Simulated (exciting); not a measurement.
# Energy of ZrS along an even scaling of the cell

System: ZrS (Fm-3m, 2 atoms in the cell).
Method: Kohn-Sham DFT of a periodic cell, PBEsol, all-electron LAPW+lo, shipped species files, no spin polarisation (exciting sodium).

The 7 runs differ only in the geometry, by an even scaling of the cell at fixed fractional positions. The structure derives from an entry of the Crystallography Open Database.

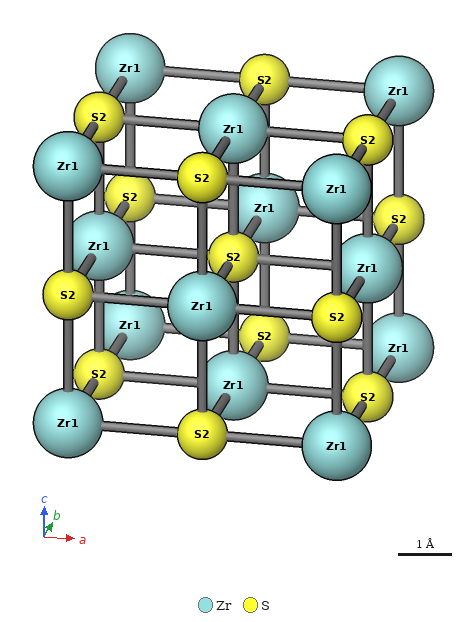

Figure 1. The structure of run 4 (ball-and-stick view of the cell 4 times as large as that of the calculation, set on its symmetry axes, seen at an oblique angle; atoms are numbered from 1 in the order of the input). An atom can appear more than once, as a periodic image.

### Input of run 4
```
<input>
  <title>ZrS</title>
  <structure speciespath="./" tshift="false">
    <crystal scale="1">
      <basevect>0.000000000000 4.960531077143 4.960531077143</basevect>
      <basevect>4.960531077143 0.000000000000 4.960531077143</basevect>
      <basevect>4.960531077143 4.960531077143 0.000000000000</basevect>
    </crystal>
    <species speciesfile="Zr.xml" rmt="2.3">
      <atom coord="0.000000000000 0.000000000000 0.000000000000"/>
    </species>
    <species speciesfile="S.xml" rmt="1.9">
      <atom coord="0.500000000000 0.500000000000 0.500000000000"/>
    </species>
  </structure>
  <groundstate do="fromscratch" ngridk="9 9 9" rgkmax="7.5" gmaxvr="14" lmaxapw="10" lmaxmat="10" lmaxvr="8" xctype="GGA_PBE_SOL" stype="Fermi Dirac" swidth="0.00183747" nempty="14" ValenceRelativity="iora*" epsengy="1e-05" epspot="1e-05" maxscl="60" tforce="true" outputlevel="normal"/>
</input>
```

Command:
```bash
OMP_NUM_THREADS=1 exciting_smp
```

Lattice vectors (Å) and fractional positions of run 4:
```
   0.000000    2.625000    2.625000
   2.625000    0.000000    2.625000
   2.625000    2.625000    0.000000
Zr  0.000000  0.000000  0.000000
S   0.500000  0.500000  0.500000
```

Run 2 has the same physical settings and fractional positions; its lattice vectors (Å) are:
```
   0.000000    2.589523    2.589523
   2.589523    0.000000    2.589523
   2.589523    2.589523    0.000000
```

### Results, with one run withheld

```tsv
run	volume per atom (Å³)	free energy per atom, from the lowest run given (meV)
1	17.003	0.00
2	17.364	?
3	17.726	4.42
4	18.088	16.10
5	18.450	33.09
6	18.811	54.86
7	19.173	81.04
```

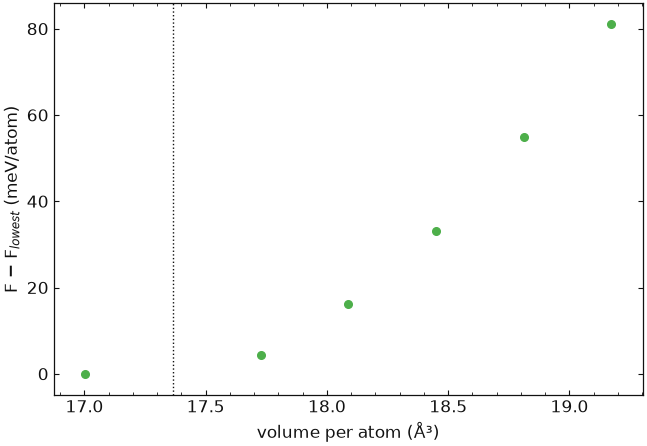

Figure 2. Free energy per atom of the runs given; the dotted line marks run 2.

Estimate the energy of run 2 from the others.

A cubic polynomial in V^(−2/3) (the Birch–Murnaghan form), fitted to the 6 runs given, misses them by at most 0.03 meV per atom. With x = V^(−2/3) − 0.14461 Å⁻², it reads F = 20.106 − 8255.2 x + 7.8177e+05 x² + 9.3444e+05 x³ (meV per atom). At run 2 it gives −1.15 meV per atom, and the run itself gives −1.17. The fit has its minimum at 17.241 Å³ per atom, where V d²F/dV² gives 148 GPa: the bulk modulus at this level, since symmetry fixes the shape and the positions.

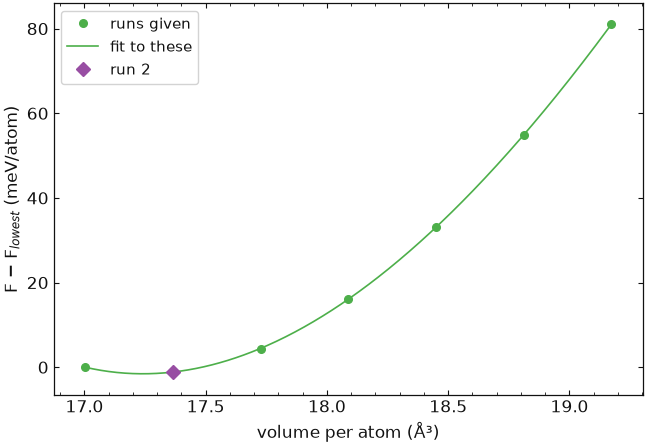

Figure 3. The fit and the withheld run.

### Some lines of the output (run 2)
```
[...]
 Total energy                               :     -3995.86642896
 Fermi energy                               :         0.43401997
 DOS at Fermi energy (states/Ha/cell)       :        35.79713636
 Absolute change in total energy   (target) :  0.825781E-04  ( 0.100000E-04)
 Total energy                               :     -3995.86642409
 Fermi energy                               :         0.43402000
 DOS at Fermi energy (states/Ha/cell)       :        35.79709075
 Absolute change in total energy   (target) :  0.487327E-05  ( 0.100000E-04)
 Total energy                               :     -3995.86641902
 Fermi energy                               :         0.43402002
 DOS at Fermi energy (states/Ha/cell)       :        35.79707863
 Absolute change in total energy   (target) :  0.506149E-05  ( 0.100000E-04)
 Total energy                               :     -3995.86641904
 DOS at Fermi energy (states/Ha/cell)       :        35.79707854
```

Wall time of the runs with 2 atoms in the input: PBEsol equation of state (6 runs), 34 to 44 s each; PBEsol single point, 39 s. They ran on one thread of Intel Xeon Platinum 8375C (Ice Lake). This isn't a like-for-like benchmark. The hosts were shared with other jobs.
